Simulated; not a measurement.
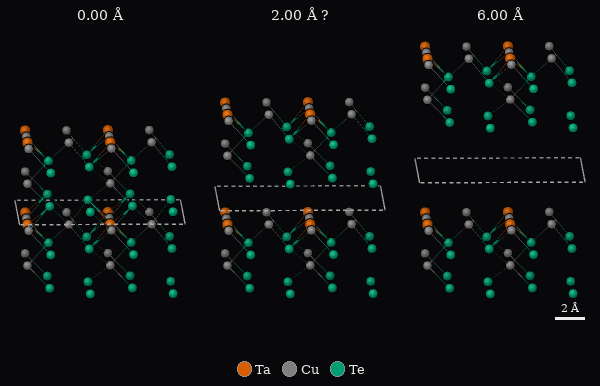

Energy scan for solid TaCu₃Te₄ (P-43m), in which the crystal is pulled apart rigidly along the normal of the (1 0 0) plane of the conventional cell, at a cut between a plane of Cu/Ta below and one of Te above, 1.53 Å apart. One cut stands in each cell, which starts 11.7 Å high; nothing is relaxed, and the dashed outline marks the cut. The picture is a ball-and-stick view of the layers on both sides of the cut, seen from the side, nearly along the cut plane.

Theory: DFT PBEsol, scalar-relativistic, plane waves, PAW. Settings: plane-wave cutoff 420 eV; k-point mesh 5 × 5 × 3; occupations gaussian; smearing width 0.05 eV; no spin polarisation. Energies (free energies at the smearing named) are counted from the relaxed crystal.

```csv
opening (Å),ΔE per area (J/m²)
0.00,0.000
0.50,0.734
1.00,2.095
2.00,?
3.00,4.440
6.00,4.633
```

**Fill in the missing row.**

A straight line between the two neighbours gives 3.268 J/m². A cubic through the four nearest rows (0.50, 1.00, 3.00, 6.00) gives, with Lagrange weights, (−0.5818)(0.734) + (1.2000)(2.095) + (0.4000)(4.440) + (−0.0182)(4.633) = 3.779 J/m². The calculation gives 3.837 J/m², so the cubic is 0.058 J/m² too low and the straight line 0.569 J/m² too low, as the curve bends downwards here.

The whole profile:

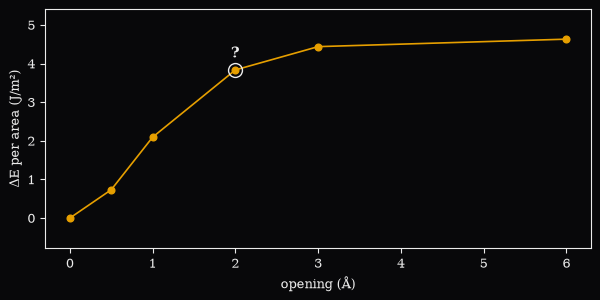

Time and hardware: 6 of the runs behind this (PBEsol single point; inputs of 16 atoms) took 64 s to 2.4 min of wall time each (median 1.7 min), on 2 threads of Arm Neoverse V2. Launch command: `dft run input.yaml --threads 2 --pin off --max-ram 5120MiB --backend cpu --events-out ev --progress --plain --runs-dir out`. The hosts were shared with other jobs. The program was a development build.
